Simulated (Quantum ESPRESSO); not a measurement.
# NiS (P6_3/mmc) in Quantum ESPRESSO: convergence with density cutoff

Aim: find how far density cutoff must go before the results for NiS settle, at PBE. This setting moves, with any that are tied to it; all else stays.

Everything below comes from runs of Quantum ESPRESSO 7.5. Logs are shortened: lines on timing, memory, paths and dates and some standing lists are left out, and cuts for length are marked.

## (1) Starting point

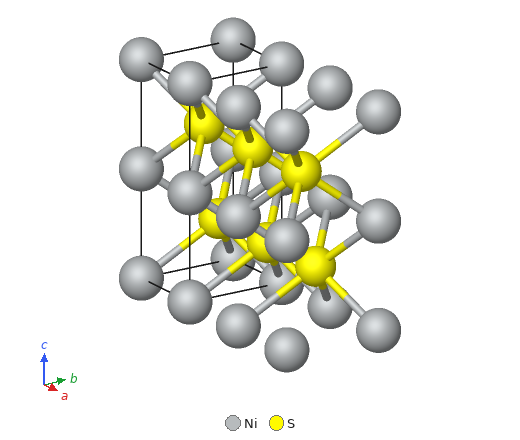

The structure, seen slightly off an axis (nickel light grey, sulfur yellow).

## (2) With density cutoff 180 Ry

pw.in reads:

```
&CONTROL
  calculation = 'scf'
  prefix = 'pwscf'
  outdir = './tmp'
  pseudo_dir = './pseudo'
  tprnfor = .true.
  tstress = .true.
  disk_io = 'nowf'
/
&SYSTEM
  ibrav = 0
  nat = 4
  ntyp = 2
  ecutwfc = 45
  ecutrho = 180
  nbnd = 36
  occupations = 'smearing'
  smearing = 'mv'
  degauss = 0.00367493
  nspin = 2
  starting_magnetization(1) = 0.0556
  starting_magnetization(2) = 0
/
&ELECTRONS
  conv_thr = 8d-10
  electron_maxstep = 120
  mixing_beta = 0.3
/
ATOMIC_SPECIES
Ni    58.6934 ni_pbe_v1.4.uspp.F.UPF
S     32.0600 s_pbe_v1.4.uspp.F.UPF
CELL_PARAMETERS angstrom
   3.4250000000    0.0000000000    0.0000000000
  -1.7125000000    2.9661370080    0.0000000000
   0.0000000000    0.0000000000    5.3400000000
ATOMIC_POSITIONS crystal
Ni     0.0000000000    0.0000000000    0.5000000000
Ni     0.0000000000    0.0000000000    0.0000000000
S      0.6666666667    0.3333333333    0.7500000000
S      0.3333333333    0.6666666667    0.2500000000
K_POINTS automatic
9 9 5 0 0 0
```

Potentials or basis: GBRV 1.5 PBE.

On the command line:

```console
OMP_NUM_THREADS=1 pw.x -in pw.in > pw.out
```

pw.out:

```text
This program is part of the open-source Quantum ESPRESSO suite
     for quantum simulation of materials; please cite
[... 9 lines left out ...]
     --------------------
     sticks:   dense  smooth     PW     G-vecs:    dense   smooth      PW
     Sum         511     511    163                14977    14977    2489

     Using Slab Decomposition

     bravais-lattice index     =            0
     lattice parameter (alat)  =       6.4723  a.u.
     unit-cell volume          =     366.0915 (a.u.)^3
     number of atoms/cell      =            4
     number of atomic types    =            2
     number of electrons       =        48.00
     number of Kohn-Sham states=           36
     kinetic-energy cutoff     =      45.0000  Ry
     charge density cutoff     =     180.0000  Ry
     scf convergence threshold =      8.0E-10
     mixing beta               =       0.3000
     number of iterations used =            8  plain     mixing
     Exchange-correlation=  SLA  PW   PBX  PBC
                           (   1   4   3   4   0   0   0)

     celldm(1)=   6.472312  celldm(2)=   0.000000  celldm(3)=   0.000000
     celldm(4)=   0.000000  celldm(5)=   0.000000  celldm(6)=   0.000000

     crystal axes: (cart. coord. in units of alat)
               a(1) = (   1.000000   0.000000   0.000000 )
               a(2) = (  -0.500000   0.866025   0.000000 )
               a(3) = (   0.000000   0.000000   1.559124 )

     reciprocal axes: (cart. coord. in units 2 pi/alat)
               b(1) = (  1.000000  0.577350 -0.000000 )
               b(2) = (  0.000000  1.154701  0.000000 )
               b(3) = (  0.000000 -0.000000  0.641386 )

     PseudoPot. # 1 for Ni read from file:
     ni_pbe_v1.4.uspp.F.UPF
     Pseudo is Ultrasoft + core correction, Zval = 18.0
     Generated by new atomic code, or converted to UPF format
     Using radial grid of  865 points,  6 beta functions with:
                l(1) =   0
                l(2) =   0
                l(3) =   1
                l(4) =   1
                l(5) =   2
                l(6) =   2
     Q(r) pseudized with 10 coefficients,  rinner =    0.980   0.980   0.980
                                                       0.980   0.980

     PseudoPot. # 2 for S  read from file:
     s_pbe_v1.4.uspp.F.UPF
     Pseudo is Ultrasoft + core correction, Zval =  6.0
     Generated by new atomic code, or converted to UPF format
     Using radial grid of  907 points,  6 beta functions with:
                l(1) =   0
                l(2) =   0
                l(3) =   1
                l(4) =   1
                l(5) =   2
                l(6) =   2
     Q(r) pseudized with  8 coefficients,  rinner =    1.300   1.300   1.300
                                                       1.300   1.300

     atomic species   valence    mass     pseudopotential
     Ni               18.00    58.69340     Ni( 1.00)
     S                 6.00    32.06000     S ( 1.00)

     Starting magnetic structure
     atomic species   magnetization
     Ni              0.056
     S               0.000

     24 Sym. Ops., with inversion, found (12 have fractional translation)

   Cartesian axes

     site n.     atom                  positions (alat units)
         1        Ni     tau(   1) = (   0.0000000   0.0000000   0.7795620  )
         2        Ni     tau(   2) = (   0.0000000   0.0000000   0.0000000  )
         3        S      tau(   3) = (   0.5000000   0.2886751   1.1693431  )
         4        S      tau(   4) = (  -0.0000000   0.5773503   0.3897810  )

     number of k points=    36  Marzari-Vanderbilt smearing, width (Ry)=  0.0037
                       cart. coord. in units 2pi/alat
        k(    1) = (   0.0000000   0.0000000   0.0000000), wk =   0.0024691
        k(    2) = (   0.0000000   0.0000000   0.1282772), wk =   0.0049383
        k(    3) = (   0.0000000   0.0000000   0.2565543), wk =   0.0049383
        k(    4) = (   0.0000000   0.1283001   0.0000000), wk =   0.0148148
        k(    5) = (   0.0000000   0.1283001   0.1282772), wk =   0.0296296
        k(    6) = (   0.0000000   0.1283001   0.2565543), wk =   0.0296296
[... 28 lines left out ...]
        k(   35) = (   0.3333333   0.5773503   0.1282772), wk =   0.0098765
        k(   36) = (   0.3333333   0.5773503   0.2565543), wk =   0.0098765

     Dense  grid:    14977 G-vectors     FFT dimensions: (  27,  27,  48)

     Check: negative core charge=   -0.000014
     Generating pointlists ...
     new r_m :   0.2874 (alat units)  1.8598 (a.u.) for type    1
     new r_m :   0.2874 (alat units)  1.8598 (a.u.) for type    2

     Initial potential from superposition of free atoms

     starting charge      43.9999, renormalised to      48.0000
     Starting wfcs are   34 randomized atomic wfcs +    2 random wfcs

     Self-consistent Calculation

     iteration #  1     ecut=    45.00 Ry     beta= 0.30
     Davidson diagonalization with overlap
     ethr =  1.00E-02,  avg # of iterations =  6.3

     total energy              =    -702.13767710 Ry
     estimated scf accuracy    <     100.14095677 Ry

     total magnetization       =     0.20 Bohr mag/cell
     absolute magnetization    =     0.24 Bohr mag/cell
[... 168 lines left out ...]
     total magnetization       =     0.00 Bohr mag/cell
     absolute magnetization    =     0.00 Bohr mag/cell

     iteration # 19     ecut=    45.00 Ry     beta= 0.30
     Davidson diagonalization with overlap
     ethr =  2.34E-11,  avg # of iterations =  2.4

     Magnetic moment per site  (integrated on atomic sphere of radius R)
     atom   1 (R=0.287)  charge= 16.4380  magn=  0.0002
     atom   2 (R=0.287)  charge= 16.4380  magn=  0.0002
     atom   3 (R=0.287)  charge=  4.0397  magn=  0.0000
     atom   4 (R=0.287)  charge=  4.0397  magn=  0.0000

     End of self-consistent calculation

 ------ SPIN UP ------------

          k = 0.0000 0.0000 0.0000 (  1833 PWs)   bands (ev):

   -90.4762 -90.4719 -50.9418 -50.8872 -50.8872 -50.8870 -50.8822 -50.8822
    -2.8680  -0.6064   5.1524   8.1728   8.1728   9.7728  10.4758  10.4758
    10.6275  10.6275  11.3275  11.3275  11.4496  11.4496  11.9301  12.4541
    14.4274  14.4274  16.5835  17.2074  19.6396  19.6396  22.9510  23.5120
    23.5120  23.5377  23.5377  24.2174

          k = 0.0000 0.0000 0.1283 (  1839 PWs)   bands (ev):
[... 273 lines left out ...]
   -90.4746 -90.4732 -50.9224 -50.9056 -50.8880 -50.8880 -50.8864 -50.8864
    -0.4973  -0.4973   6.3455   6.4814   6.4814   7.1590   8.6148   8.6148
    10.9482  10.9520  10.9520  11.2367  11.5129  11.5129  11.7686  11.7686
    14.0581  14.0581  17.9862  18.6197  18.6197  19.7221  21.8091  22.2717
    22.6242  22.6242  25.5865  25.5865

 ------ SPIN DOWN ----------

          k = 0.0000 0.0000 0.0000 (  1833 PWs)   bands (ev):

   -90.4760 -90.4717 -50.9415 -50.8870 -50.8870 -50.8867 -50.8820 -50.8820
    -2.8679  -0.6063   5.1524   8.1729   8.1729   9.7729  10.4760  10.4760
    10.6277  10.6277  11.3277  11.3277  11.4499  11.4499  11.9302  12.4542
    14.4276  14.4276  16.5835  17.2074  19.6397  19.6397  22.9511  23.5121
    23.5121  23.5378  23.5378  24.2175

          k = 0.0000 0.0000 0.1283 (  1839 PWs)   bands (ev):
[... 273 lines left out ...]
   -90.4743 -90.4730 -50.9221 -50.9052 -50.8878 -50.8878 -50.8861 -50.8861
    -0.4972  -0.4972   6.3456   6.4815   6.4815   7.1591   8.6150   8.6150
    10.9483  10.9522  10.9522  11.2368  11.5132  11.5132  11.7688  11.7688
    14.0583  14.0583  17.9863  18.6198  18.6198  19.7222  21.8092  22.2718
    22.6243  22.6243  25.5865  25.5865

     the Fermi energy is    12.9423 ev

!    total energy              =    -734.83258431 Ry
     estimated scf accuracy    <          5.7E-10 Ry
     smearing contrib. (-TS)   =      -0.00014140 Ry
     internal energy E=F+TS    =    -734.83244291 Ry

     The total energy is F=E-TS. E is the sum of the following terms:
     one-electron contribution =    -518.71125837 Ry
     hartree contribution      =     284.44149582 Ry
     xc contribution           =     -88.15980056 Ry
     ewald contribution        =    -412.40287980 Ry

     total magnetization       =     0.00 Bohr mag/cell
     absolute magnetization    =     0.00 Bohr mag/cell

     convergence has been achieved in  19 iterations

     Forces acting on atoms (cartesian axes, Ry/au):

     atom    1 type  1   force =    -0.00000000   -0.00000000    0.00000000
     atom    2 type  1   force =     0.00000000   -0.00000000    0.00000000
     atom    3 type  2   force =    -0.00000000    0.00000000   -0.00000000
     atom    4 type  2   force =     0.00000000   -0.00000000    0.00000000

     Total force =     0.000000     Total SCF correction =     0.000000

     Computing stress (Cartesian axis) and pressure

          total   stress  (Ry/bohr**3)                   (kbar)     P=      -15.25
  -0.00002071   0.00000000   0.00000000           -3.05        0.00        0.00
   0.00000000  -0.00002071   0.00000000            0.00       -3.05        0.00
  -0.00000000  -0.00000000  -0.00026967           -0.00       -0.00      -39.67

=------------------------------------------------------------------------------=
   JOB DONE.
=------------------------------------------------------------------------------=
```

It took 2.9 min on 1 thread of Arm Neoverse V1, shared host; peak memory 0.16 GiB.

What came out:

```
Free energy                                           : -9997.9066 eV
Pressure                                              : -1.5 GPa
Band gap on the k mesh                                : none (metal or under the smearing width)
Net moment                                            : 0.00 μB per cell
Absolute moment                                       : 0.00 μB per cell
Valence electrons inside the program's atomic spheres : Ni 16.44; S 4.04
```

## (3) With density cutoff 225 Ry

pw.in: that of step 2 with these lines changed.

```diff
@@ -14,3 +14,3 @@
   ecutwfc = 45
-  ecutrho = 180
+  ecutrho = 225
   nbnd = 36
```

Potentials or basis: GBRV 1.5 PBE.

On the command line:

```console
OMP_NUM_THREADS=1 pw.x -in pw.in > pw.out
```

It took 2.9 min on 1 thread of Arm Neoverse V1, shared host; peak memory 0.18 GiB.

Results:

```yaml
Free_energy: -9997.9068 eV
Pressure: -1.5 GPa
Band_gap_on_the_k_mesh: none (metal or under the smearing width)
Net_moment: 0.00 μB per cell
Absolute_moment: 0.00 μB per cell
Valence_electrons_inside_the_program's_atomic_spheres: Ni 16.44; S 4.04
```

## (4) With density cutoff 270 Ry

pw.in: that of step 3 with these lines changed.

```diff
@@ -14,3 +14,3 @@
   ecutwfc = 45
-  ecutrho = 225
+  ecutrho = 270
   nbnd = 36
```

On the command line:

```console
OMP_NUM_THREADS=1 pw.x -in pw.in > pw.out
```

Run time: 3 min. Hardware: 1 thread of Arm Neoverse V1, shared host; peak memory 0.21 GiB.

Results:

* Free energy: -9997.9061 eV
* Pressure: -1.6 GPa
* Band gap on the k mesh: none (metal or under the smearing width)
* Net moment: 0.00 μB per cell
* Absolute moment: 0.00 μB per cell
* Valence electrons inside the program's atomic spheres: Ni 16.44; S 4.04

## (5) With density cutoff 315 Ry

pw.in: that of step 4 with these lines changed.

```diff
@@ -14,3 +14,3 @@
   ecutwfc = 45
-  ecutrho = 270
+  ecutrho = 315
   nbnd = 36
```

On the command line:

```console
OMP_NUM_THREADS=1 pw.x -in pw.in > pw.out
```

It took 3 min on 1 thread of Arm Neoverse V1, shared host; peak memory 0.23 GiB.

What came out:

```yaml
Free_energy: -9997.9070 eV
Pressure: -1.5 GPa
Band_gap_on_the_k_mesh: none (metal or under the smearing width)
Net_moment: 0.00 μB per cell
Absolute_moment: 0.00 μB per cell
Valence_electrons_inside_the_program's_atomic_spheres: Ni 16.44; S 4.04
```

## (6) With density cutoff 360 Ry

pw.in: that of step 5 with these lines changed.

```diff
@@ -14,3 +14,3 @@
   ecutwfc = 45
-  ecutrho = 315
+  ecutrho = 360
   nbnd = 36
```

Potentials or basis: GBRV 1.5 PBE.

On the command line:

```console
OMP_NUM_THREADS=1 pw.x -in pw.in > pw.out
```

It took 3.1 min on 1 thread of Arm Neoverse V1, shared host; peak memory 0.26 GiB.

It converged, with:

```
Free energy                                           : -9997.9061 eV
Pressure                                              : -1.6 GPa
Band gap on the k mesh                                : none (metal or under the smearing width)
Net moment                                            : 0.00 μB per cell
Absolute moment                                       : 0.00 μB per cell
Valence electrons inside the program's atomic spheres : Ni 16.44; S 4.04
```

## (7) With density cutoff 450 Ry

pw.in: that of step 6 with these lines changed.

```diff
@@ -14,3 +14,3 @@
   ecutwfc = 45
-  ecutrho = 360
+  ecutrho = 450
   nbnd = 36
```

On the command line:

```console
OMP_NUM_THREADS=1 pw.x -in pw.in > pw.out
```

It took 3.2 min on 1 thread of Arm Neoverse V1, shared host; peak memory 0.32 GiB.

The run converged. Its results:

```
Free energy                                           : -9997.9062 eV
Pressure                                              : -1.5 GPa
Band gap on the k mesh                                : none (metal or under the smearing width)
Net moment                                            : 0.00 μB per cell
Absolute moment                                       : 0.00 μB per cell
Valence electrons inside the program's atomic spheres : Ni 16.44; S 4.04
```

## (8) With density cutoff 540 Ry

pw.in: that of step 7 with these lines changed.

```diff
@@ -14,3 +14,3 @@
   ecutwfc = 45
-  ecutrho = 450
+  ecutrho = 540
   nbnd = 36
```

On the command line:

```console
OMP_NUM_THREADS=1 pw.x -in pw.in > pw.out
```

Wall time 3.4 min (1 thread of Arm Neoverse V1, shared host); peak memory 0.39 GiB.

It converged, with:

```yaml
Free_energy: -9997.9060 eV
Pressure: -1.6 GPa
Band_gap_on_the_k_mesh: none (metal or under the smearing width)
Net_moment: 0.00 μB per cell
Absolute_moment: 0.00 μB per cell
Valence_electrons_inside_the_program's_atomic_spheres: Ni 16.44; S 4.04
```

## (9) With density cutoff 720 Ry

pw.in: that of step 8 with these lines changed.

```diff
@@ -14,3 +14,3 @@
   ecutwfc = 45
-  ecutrho = 540
+  ecutrho = 720
   nbnd = 36
```

Potentials or basis: GBRV 1.5 PBE.

On the command line:

```console
OMP_NUM_THREADS=1 pw.x -in pw.in > pw.out
```

Run time: 3.8 min. Hardware: 1 thread of Arm Neoverse V1, shared host; peak memory 0.54 GiB.

Results (log left out):

```yaml
Free_energy: -9997.9063 eV
Pressure: -1.6 GPa
Band_gap_on_the_k_mesh: none (metal or under the smearing width)
Net_moment: 0.00 μB per cell
Absolute_moment: 0.00 μB per cell
Valence_electrons_inside_the_program's_atomic_spheres: Ni 16.44; S 4.04
```

## (10) Result

| density cutoff | energy less the tightest run, at zero smearing (meV/atom) | pressure (GPa) | SCF cycles | CPU time (s) | peak memory (GiB) |
| --- | --- | --- | --- | --- | --- |
| 180 Ry | -0.09 | -1.53 | 19 | 170 | 0.16 |
| 225 Ry | -0.13 | -1.54 | 19 | 170 | 0.18 |
| 270 Ry | 0.04 | -1.57 | 19 | 180 | 0.21 |
| 315 Ry | -0.17 | -1.53 | 19 | 180 | 0.23 |
| 360 Ry | 0.05 | -1.56 | 19 | 190 | 0.26 |
| 450 Ry | 0.02 | -1.54 | 19 | 190 | 0.32 |
| 540 Ry | 0.07 | -1.55 | 19 | 200 | 0.39 |
| 720 Ry | 0.00 | -1.55 | 19 | 230 | 0.54 |

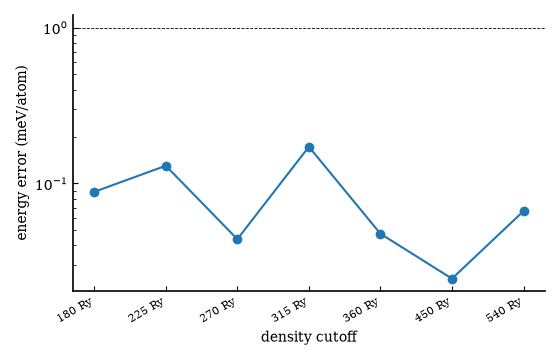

Size of the energy error against the tightest run, which is left out; errors under 0.01 meV/atom are drawn at 0.01, and the dashed line marks 1 meV/atom.

Against the tightest run, the energy stays within 1 meV/atom from 180 Ry on; the pressure stays within 0.1 GPa from 180 Ry on. The tightest run that finished is the yardstick and may itself not be fully converged.
